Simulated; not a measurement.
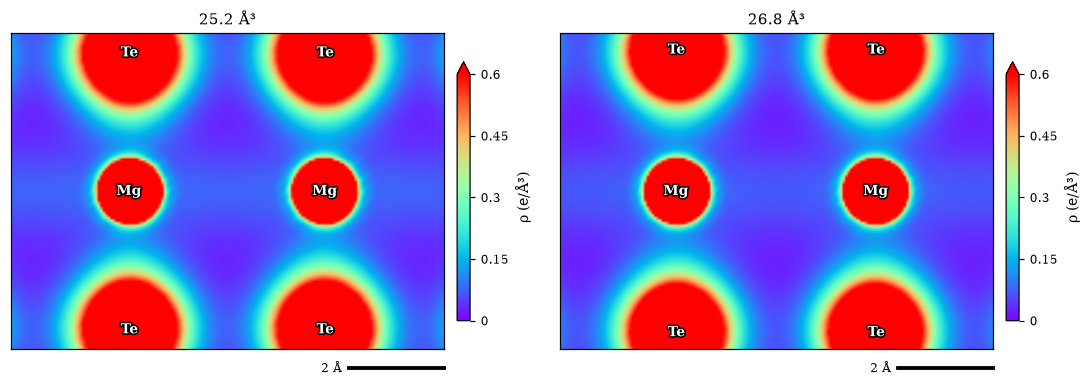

MgTe. The valence pseudo-density of cells scaled evenly to different volumes (given per atom above each panel), on the (11̄0) plane of each (indices in the axes of the cell below), at one length scale and on one colour scale.

A structure from a database of computed crystals, not necessarily the ambient phase.

These are results of Kohn-Sham DFT of a periodic cell, HSE06, built-in PAW, not measurements.

The density is the valence pseudo-density of a PAW calculation; it isn't the true density close to the nuclei.

The largest cell:

```
Te Mg
1.0
     0.00000    2.99208    2.99208
     2.99208    0.00000    2.99208
     2.99208    2.99208    0.00000
Te Mg
1 1
Direct
  0.50000 0.50000 0.50000
  0.00000 0.00000 0.00000
```

| volume (Å³/atom) | Mg–Te contact in the plane (Å) | ρ at its midpoint (e/Å³) | pressure (GPa) | gap on the mesh (eV) | 
| --- | --- | --- | --- | --- |
| 25.21 | 2.932 | 0.241 | 1.8 | 1.11 | 
| 25.74 | 2.952 | ? | ? | ? | 
| 26.79 | 2.992 | 0.222 | −1.3 | 1.06 | 

What values belong in the row with question marks?

Answer. Over the known rows ln ρ falls by 1.37 per Å of Mg–Te distance (the line through the two), which gives 0.234 e/Å³ at 2.952 Å; the calculation gives 0.235 e/Å³. For the pressure, a straight line in volume between the neighbouring rows gives 0.8 GPa; the calculation gives 0.7. For the gap on the mesh, a straight line in volume between the neighbouring rows gives 1.09 eV; the calculation gives 1.09.

Time and hardware: 3 timed runs behind this (HSE06 single point; inputs of 2 atoms) needed 15 to 20 s of wall time each, on one NVIDIA H100 GPU, with 2 threads of AMD EPYC 7R13 (Zen 3). The hosts were shared, so the times are rough. The program was a development build.
